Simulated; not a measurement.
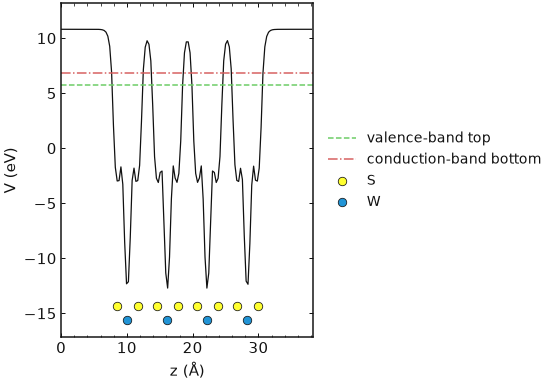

Plane-averaged electrostatic potential energy of an electron across the slab; circles at the bottom mark the heights of the atoms (positions after relaxation).

The input:

```
crystal:
  lattice:
    - [3.1542061837, 0.0, 0.0]
    - [-1.5771030919, 2.7316226839, 0.0]
    - [0.0, 0.0, 38.359261466]
  atoms:
    - { symbol: S, position: [0.6666666667, 0.3333333333, 0.2215892506] }
    - { symbol: W, position: [0.3333333333, 0.6666666667, 0.2626405865] }
    - { symbol: S, position: [0.6666666667, 0.3333333333, 0.3036919224] }
    - { symbol: S, position: [0.3333333333, 0.6666666667, 0.3798288596] }
    - { symbol: W, position: [0.6666666667, 0.3333333333, 0.4208801955] }
    - { symbol: S, position: [0.3333333333, 0.6666666667, 0.4619315314] }
    - { symbol: S, position: [0.6666666667, 0.3333333333, 0.5380684686] }
    - { symbol: W, position: [0.3333333333, 0.6666666667, 0.5791198045] }
    - { symbol: S, position: [0.6666666667, 0.3333333333, 0.6201711404] }
    - { symbol: S, position: [0.3333333333, 0.6666666667, 0.6963080776] }
    - { symbol: W, position: [0.6666666667, 0.3333333333, 0.7373594135] }
    - { symbol: S, position: [0.3333333333, 0.6666666667, 0.7784107494] }
basis:
  ecutwfc: 420
kpoints:
  mp_grid: { grid: [9, 9, 1] }
hamiltonian:
  xc: pbe
  dispersion: d3bj
scf:
  occupations: { method: gaussian, width: 0.05 }
output:
  forces: true
  eigenvalues: true
  write_density: true
  write_potential: true
  elf: true
  volumetric_format: npy
relax:
  adjacent_minimum: "off"
  f_tol: 0.03
  max_steps: 70
  constraints: [{ sites: [0, 1, 2, 3, 4, 5] }]
efield:
  axis: 3
  dipole_correction: true
  ramp_width: 0.04
```

Command:
```bash
dft run input.yaml --threads 2 --pin off --max-ram 5120MiB --backend cpu --events-out ev --progress --plain --runs-dir out
```

What are the ionisation potential and the electron affinity of the slab?

From the vacuum level at the right face the ionisation potential is 5.08 eV and the electron affinity 3.94 eV; the left face gives the same. The slab's gap, their difference before rounding, is 1.14 eV. The two vacuum levels nearly agree, so the slab has next to no dipole along its normal.

How thick are slab and vacuum?

The outermost atoms are 21.4 Å apart, which leaves 17.0 Å of vacuum in a cell 38.4 Å high.

Spin-orbit coupling is left out, which matters for W.

Run time: a run of the PBE+D3(BJ) relaxation behind this (12 atoms in its input) took 53 s of wall time on 2 threads of Intel Xeon Platinum 8488C (Sapphire Rapids), with a peak memory of 0.78 GiB. The host was shared with other jobs. The program was a development build.
